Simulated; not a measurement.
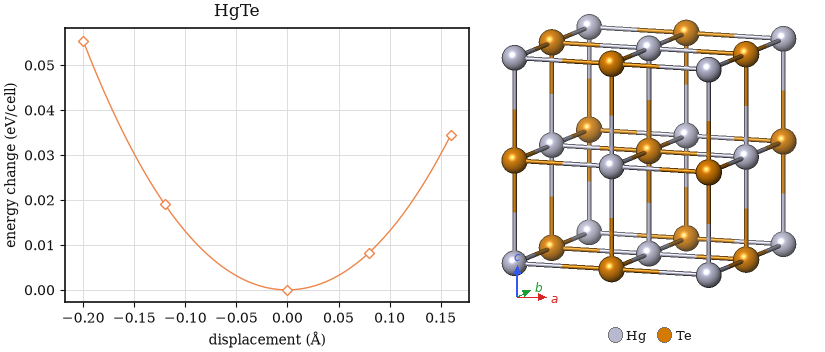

The picture above shows the energy change against displacement for HgTe, space group Fm-3m (No. 225). The cell is drawn beside the plot.

The given structure:
```yaml
crystal:
  lattice:
    - [6.00630, 0.00000, 0.00000]
    - [0.00000, -6.00630, 0.00000]
    - [0.00000, 0.00000, -6.00630]
  atoms:
    - { symbol: Hg, position: [0.00000, 0.00000, 0.00000] }
    - { symbol: Hg, position: [0.50000, 0.50000, 0.00000] }
    - { symbol: Hg, position: [0.50000, 0.00000, 0.50000] }
    - { symbol: Hg, position: [0.00000, 0.50000, 0.50000] }
    - { symbol: Te, position: [0.50000, 0.00000, 0.00000] }
    - { symbol: Te, position: [0.00000, 0.50000, 0.00000] }
    - { symbol: Te, position: [0.00000, 0.00000, 0.50000] }
    - { symbol: Te, position: [0.50000, 0.50000, 0.50000] }
```

How it was computed, with an electronic-structure code: one atom of a crystal moved along a line, all else fixed, by plane-wave density functional theory with PAW datasets, free energies less that of the undisturbed cell, pressure positive in compression; scalar-relativistic. Level: PBEsol, no spin polarisation.

- wave cutoff: 420 eV
- k mesh: 10×10×10
- occupations: Gaussian
- smearing width: 0.15 eV
- k shift: (0, 0, 0) (mesh steps)
- start: relaxed
- moved atom: 1
- direction: (0, 0, 1) (Cartesian unit vector)

From this curve and the settings, what does the calculation give for the force along the direction (sum over moved atoms) and pressure at the same points?

The force along the direction (sum over moved atoms) falls from 0.60 eV/Å at displacement −0.20 Å to −0.45 eV/Å at 0.16 Å, and changes sign near 0.00 Å. The pressure goes from 0.138 GPa at displacement −0.20 Å to 0.053 GPa at 0.16 Å, not monotonically, with a low of −0.093 GPa at 0.00 Å, and changes sign near −0.13 Å and 0.12 Å.

```csv
displacement (Å),force along the direction (sum over moved atoms) (eV/Å),pressure (GPa)
-0.20,0.60,0.138
-0.12,0.33,-0.012
0.00,0.00,-0.093
0.08,-0.21,-0.057
0.16,-0.45,0.053
```

Run times: 5 of the runs behind this (PBEsol single point; inputs of 8 atoms) took 53 s to 2.1 min of wall time each (median 2 min), on one thread of Intel Xeon Platinum 8375C (Ice Lake). Launch command: `dft run input.yaml --threads 1 --pin off --max-ram 2560MiB --backend cpu --events-out ev --progress --plain --runs-dir out`. The hosts were shared with other jobs. The program was a development build.
